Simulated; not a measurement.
System: CdSe, space group F-43m (No. 216).

Structure:
```yaml
crystal:
  lattice:
    - [0.00000, 3.07027, 3.07027]
    - [3.07027, 0.00000, 3.07027]
    - [3.07027, 3.07027, 0.00000]
  atoms:
    - { symbol: Cd, position: [0.00000, 0.00000, 0.00000] }
    - { symbol: Se, position: [0.75000, 0.75000, 0.75000] }
```

Method: plane-wave DFT, no spin polarisation; elastic constants in Voigt order on the axes of the given cell. Level: revPBE with D3(BJ)+ATM.

```csv
setting,value
k mesh,6×6×6
occupations,fixed
potentials,built-in PAW large core
wave cutoff,420 eV
density cutoff,1680 eV
program settings,"xc grid level 2, xc grid task forces"
```

What does the calculation give for the sound velocities against the direction of travel in the xy, xz and yz planes, from the elastic constants and the density?

Along x the longitudinal wave runs at 3.17 km/s and the transverse ones at 1.89 and 1.89 km/s, the same along y and z; along x + y they run at 3.51, 1.89 and 1.15 km/s (density 5.49 g/cm³). Over all directions E runs from 21 to 52 GPa, a ratio of 2.5, a strong anisotropy. E is 21 GPa along x, y and z alike, and 52 GPa along the body diagonal x + y + z. The Hill averages are K = 46 GPa and G = 13 GPa; K/G = 3.45.

Stiffness matrix C (GPa), Voigt order:
```tsv
	xx	yy	zz	yz	xz	xy
xx	55.2	40.8	40.8	0.0	0.0	0.0
yy	40.8	55.2	40.8	0.0	0.0	0.0
zz	40.8	40.8	55.2	0.0	0.0	0.0
yz	0.0	0.0	0.0	19.7	0.0	0.0
xz	0.0	0.0	0.0	0.0	19.7	0.0
xy	0.0	0.0	0.0	0.0	0.0	19.7
```

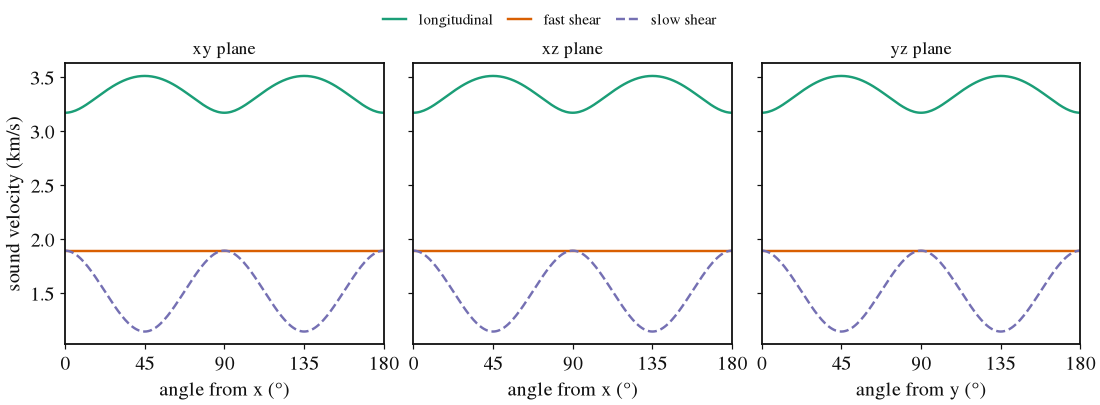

Note: the functional was run on potentials made for another functional.

Run time: the run behind this (2 atoms in its input) took 21 s (wall time) on one thread of AMD EPYC 7B13 (Zen 3), with a peak memory of 0.44 GiB. The command was `dft run input.yaml --threads 1 --pin off --max-ram 2560MiB --backend cpu --events-out ev --progress --plain --runs-dir out`. The host was shared with other jobs. The program was a development build.
